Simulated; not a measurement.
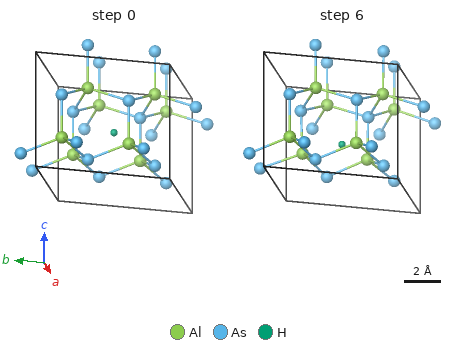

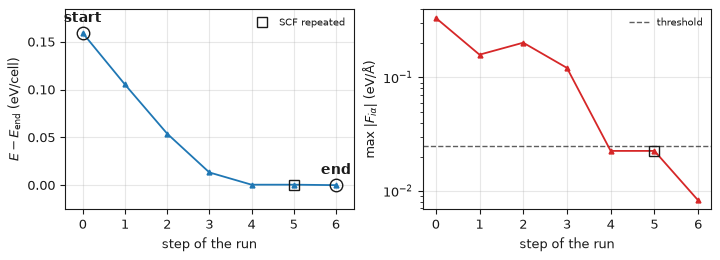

First and last geometry of a relaxation of a defect cell of composition Al8As8H, with the history of the run. Style: ball-and-stick. Shown: the cell of the calculation, reduced to other axes (origin shifted), from a free direction. Lengths and directions refer to the drawn axes.

Case: H interstitial, charge +0, atoms relaxed at the host's cell.

These are results of an electronic-structure code, DFT PBE, scalar-relativistic, plane waves, PAW, not measurements. Settings: plane-wave cutoff 420 eV; k-point mesh 2 × 2 × 2; occupations gaussian; smearing width 0.01 eV; collinear spin; atoms relaxed in a fixed cell; force threshold 0.025 eV/Å; at most 45 steps.

Q: Read the history and describe the run.

A: It converged. Over 5 accepted moves (6 points after the start) the energy falls by 0.159 eV per cell of the calculation. Largest force component: 0.34 eV/Å at the start, 0.0083 eV/Å at the end. 1 step only repeated the SCF at the same geometry. The H atom moves most: 0.68 Å along −c. Largest moves by element: H 0.68 Å, Al 0.12 Å, As 0.12 Å. The cell doesn't change. Near-neighbour distances that change, for instance: Al–As 2.478 → 2.545 Å, Al–As 2.478 → 2.455 Å, Al–As 2.488 → 2.473 Å, Al–As 2.478 → 2.490 Å. Bond angles that change, for instance: Al–As–Al 109.3° → 103.4°, As–Al–As 109.6° → 105.3°, Al–As–Al 109.6° → 113.8°. The run may lie on a higher electronic state than the lowest, so the end point isn't shown to be the ground-state structure.

```
step  E − E(0), meV/atom  largest force component, eV/Å                         note
   0                0.00                         0.3355                             
   1               -3.16                         0.1589                             
   2               -6.19                         0.2027                             
   3               -8.58                         0.1215                             
   4               -9.33                         0.0225                             
   5               -9.33                         0.0225  same geometry, SCF repeated
   6               -9.36                         0.0083
```

Limits of the set-up: the k-point mesh may be coarse for a cell with partly filled bands; the periodic images lie only 6.6 Å apart, so the values are limited by the cell's size.

The PBE relaxation behind this (17 atoms in its input) needed 81 s (wall time) on 4 threads of virtual AMD Turin (Zen 5), with a peak memory of 1.4 GiB. The command was `dft run input.yaml --threads 4 --pin off --max-ram 10240MiB --backend cpu --events-out ev --progress --plain --runs-dir out`. The machine was shared, so the time is rough. The program was a development build.
